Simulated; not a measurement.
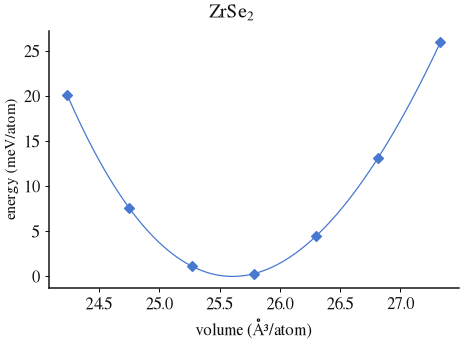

The plot gives the computed energy against volume for ZrSe₂, space group P-3m1 (No. 164).

Starting cell:
```
Zr Se
1.0
     3.79800    0.00000    0.00000
    -1.89900    3.28916    0.00000
     0.00000    0.00000    6.19200
Zr Se
1 2
Direct
  0.00000 0.00000 0.00000
  0.66667 0.33333 0.75000
  0.33333 0.66667 0.25000
```

Computed with an electronic-structure code: plane-wave DFT, no spin polarisation; energies at scaled volumes of the given cell, shape and fractions fixed, counted from the fit's minimum, third-order Birch-Murnaghan fit. Level: PBE with D3(BJ).

- k mesh: 8×8×5
- occupations: Fermi–Dirac
- smearing width: 0.05 eV
- potentials: built-in PAW
- wave cutoff: 420 eV
- density cutoff: 1680 eV

From this curve and the settings, what does the calculation give for the pressure at the same points?

The pressure falls from 4.93 GPa at volume 24.24 Å³/atom to −4.56 GPa at 27.33 Å³/atom, and changes sign near 25.61 Å³/atom.

| volume (Å³/atom) | pressure (GPa) |
| --- | --- |
| 24.24 | 4.93 |
| 24.75 | 2.92 |
| 25.27 | 1.10 |
| 25.78 | −0.54 |
| 26.30 | −2.02 |
| 26.82 | −3.36 |
| 27.33 | −4.56 |

Limits of the calculation: the atomic fractions, and in a volume scan the shape, are frozen while scaling, which makes layered, chain and framework solids too stiff.

The PBE+D3(BJ) equation of state behind this (3 atoms in its input) took 17 s (wall time) on 2 threads of Arm Neoverse V2. The host was shared with other jobs. The program was a development build.
